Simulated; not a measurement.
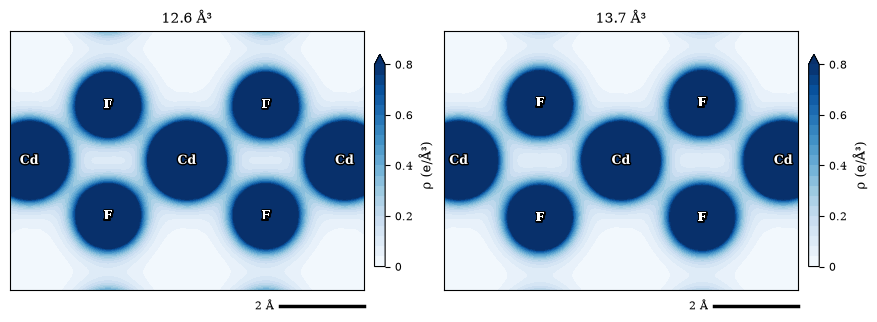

CdF₂. The valence electron density of cells scaled evenly to different volumes (given per atom above each panel), on the (11̄0) plane of each (indices in the axes of the cell below), at one length scale and on one colour scale.

Level of theory: Kohn-Sham DFT of a periodic cell, PBE, built-in PAW.

In a PAW calculation such maps are meaningful between the atoms, not at the nuclei.

The largest cell:

```
Cd F
1.0
     0.00000    2.74073    2.74073
     2.74073    0.00000    2.74073
     2.74073    2.74073    0.00000
Cd F
1 2
Direct
  0.00000 0.00000 0.00000
  0.75000 0.75000 0.75000
  0.25000 0.25000 0.25000
```

| volume (Å³/atom) | Cd–F contact in the plane (Å) | ρ at its midpoint (e/Å³) | pressure (GPa) | gap on the mesh (eV) | 
| --- | --- | --- | --- | --- |
| 12.58 | 2.306 | 0.339 | 10.0 | 3.26 | 
| 13.45 | 2.357 | ? | ? | ? | 
| 13.72 | 2.374 | 0.288 | 0.0 | 2.94 | 

### Estimate the missing row, and compare with the calculation.

Over the known rows ln ρ falls by 2.40 per Å of Cd–F distance (the line through the two), which gives 0.300 e/Å³ at 2.357 Å; the calculation gives 0.299 e/Å³. For the pressure, a straight line in volume between the neighbouring rows gives 2.4 GPa; the calculation gives 2.0, lower because pressure rises ever faster on compression. For the gap on the mesh, a straight line in volume between the neighbouring rows gives 3.02 eV; the calculation gives 3.02.

Cost: 3 timed runs behind this (PBE cell relaxation; inputs of 3 atoms) needed 5 to 6.9 s of wall time each, on 2 threads of Arm Neoverse V2. Launch command: `dft run input.yaml --threads 2 --pin off --max-ram 5632MiB --backend cpu --events-out ev --progress --plain --runs-dir out`. The hosts were shared with other jobs. The program was a development build.
